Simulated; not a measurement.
TiCo$_{3}$: several calculations on one system

### Vibrations

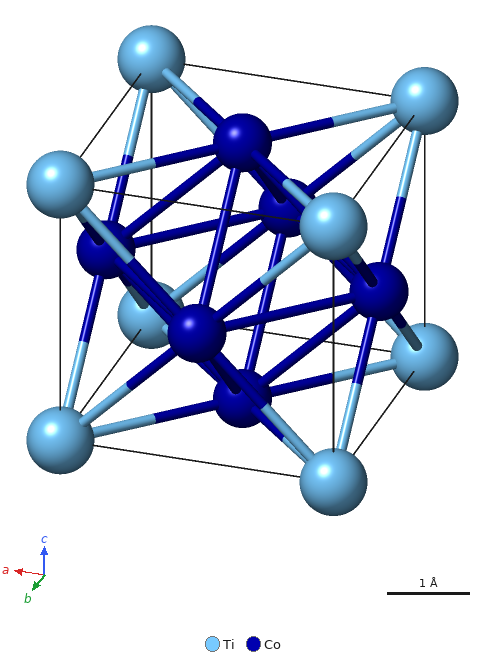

Normal modes of crystalline TiCo$_{3}$, space group Pm-3m (No. 221), at the zone centre. A ball-and-stick model of the cell of the calculation, seen from a free direction.

Level of theory: DFT PBEsol, scalar-relativistic, plane waves, PAW. Settings: plane-wave cutoff 420 eV; k-point mesh 12 × 12 × 12; occupations gaussian; smearing width 0.2 eV; collinear spin.

The frequencies depend somewhat on the k-mesh and the smearing.

> Give the spectrum at this point.

The calculation's cell holds 4 atoms, so there are 9 optical modes, in 3 levels. The optical modes span 2T₁u + T₂u. No level is unstable.

| level | symmetry | frequency (cm⁻¹) | activity |
| --- | --- | --- | --- |
| 1 | T₁u | 205 | infrared-active |
| 2 | T₂u | 228 | silent |
| 3 | T₁u | 293 | infrared-active |

In this calculation the crystal has no gap, so free carriers would screen its infrared response.

The modes drawn as arrows (one member of each degenerate set):

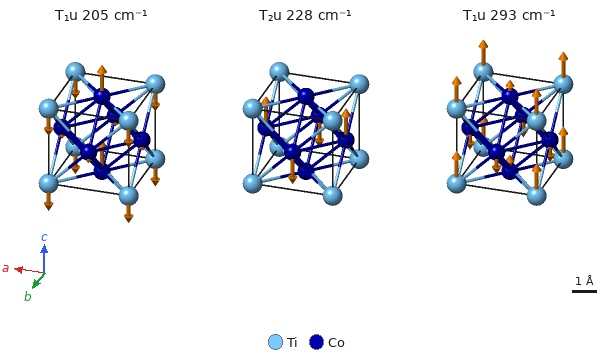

### Vibrations

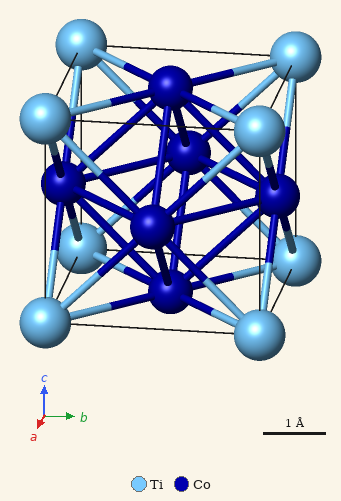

Normal modes of solid TiCo3 at 0.98 times its rest volume, space group Pm-3m (No. 221), at the zone centre. Style: ball-and-stick. Shown: the cell of the calculation, from a free direction.

The calculation used DFT PBEsol, scalar-relativistic, plane waves, PAW.

The input:
```yaml
crystal:
  lattice:
    - [3.5050513674, 0.0, 0.0]
    - [0.0, 3.5050513674, 0.0]
    - [0.0, 0.0, 3.5050513674]
  atoms:
    - { symbol: Ti, position: [0.0, 0.0, 0.0] }
    - { symbol: Co, position: [0.0, 0.5, 0.5], spin: 0.14 }
    - { symbol: Co, position: [0.5, 0.0, 0.5], spin: 0.14 }
    - { symbol: Co, position: [0.5, 0.5, 0.0], spin: 0.14 }
basis:
  ecutwfc: 420
kpoints:
  mp_grid: { grid: [12, 12, 12] }
hamiltonian:
  xc: pbesol
scf:
  occupations: { method: gaussian, width: 0.2 }
output:
  eigenvalues: true
  populations: true
magnetization:
  spin_polarized: true
phonons:
  method: dfpt
  eigenvectors: true
```

Run as
```bash
dft run input.yaml --threads 2 --pin off --max-ram 6144MiB --backend cpu --events-out ev --progress --plain --runs-dir out
```

The frequencies depend somewhat on the k-mesh and the smearing.

Q: Which optical modes does it have, at what frequencies, and is it stable there?

A: The calculation's cell holds 4 atoms, so there are 9 optical modes, in 3 levels. The optical modes span 2T₁u + T₂u. No level is unstable.

```
level  symmetry  frequency (cm⁻¹)         activity
    1       T₁u               213  infrared-active
    2       T₂u               236           silent
    3       T₁u               304  infrared-active
```

In this calculation the crystal has no gap, so free carriers would screen its infrared response.

The modes drawn as arrows (one member of each degenerate set):

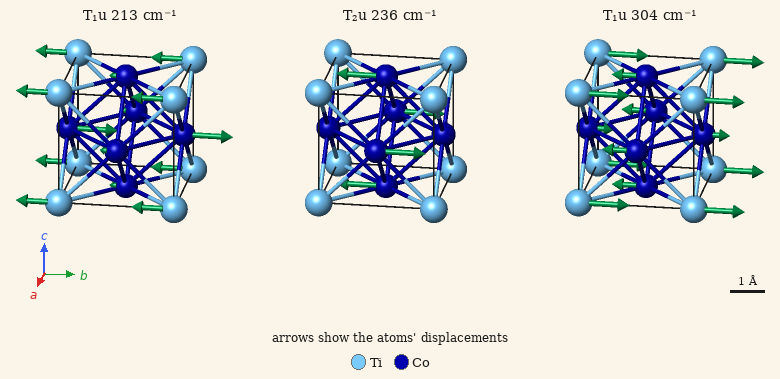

### Softest mode

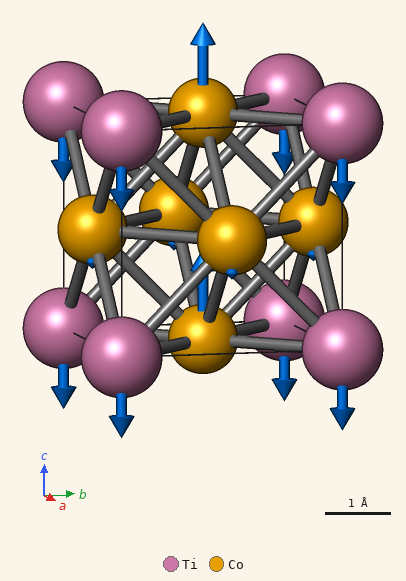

The lowest optical mode of a crystal of TiCo₃ at 1.02 times its rest volume, space group Pm-3m (No. 221), at the zone centre. The blue arrows are the displacements of the atoms (eigenvector over the root of the mass), of arbitrary overall length and sign. The picture is a ball-and-stick view of the cell of the calculation, seen slightly off an axis.

The calculation used DFT PBEsol, scalar-relativistic, plane waves, PAW.

Input
```yaml
crystal:
  lattice:
    - [3.5521046515, 0.0, 0.0]
    - [0.0, 3.5521046515, 0.0]
    - [0.0, 0.0, 3.5521046515]
  atoms:
    - { symbol: Ti, position: [0.0, 0.0, 0.0], spin: -0.12 }
    - { symbol: Co, position: [0.0, 0.5, 0.5], spin: 0.4 }
    - { symbol: Co, position: [0.5, 0.0, 0.5], spin: 0.4 }
    - { symbol: Co, position: [0.5, 0.5, 0.0], spin: 0.4 }
basis:
  ecutwfc: 420
kpoints:
  mp_grid: { grid: [12, 12, 12] }
hamiltonian:
  xc: pbesol
scf:
  occupations: { method: gaussian, width: 0.2 }
output:
  eigenvalues: true
  populations: true
magnetization:
  spin_polarized: true
phonons:
  method: dfpt
  eigenvectors: true
```

Command:
```bash
dft run input.yaml --threads 2 --pin off --max-ram 6144MiB --backend cpu --events-out ev --progress --plain --runs-dir out
```

The frequencies depend somewhat on the k-mesh and the smearing.

> Is this crystal at a minimum with respect to the drawn distortion?

Yes: this softest mode has a real frequency, and so have all others here. That speaks for this wave vector alone: the rest of the zone isn't judged here. This is the T₁u mode (triply degenerate; one member of the set is drawn) at 5.90 THz, the lowest optical level, infrared-active by symmetry. All motion is along c; the kinetic energy is shared as Co 69 %, Ti 31 %. In this calculation the crystal has no gap, so free carriers would screen its infrared response.

Cost: 3 timed runs behind this (PBEsol phonon) took 2.4 to 3.2 min of wall time each, on 2 threads of Intel Xeon 6975P-C (Granite Rapids) or virtual AMD Turin (Zen 5). The hosts were shared with other jobs. The program was a development build.
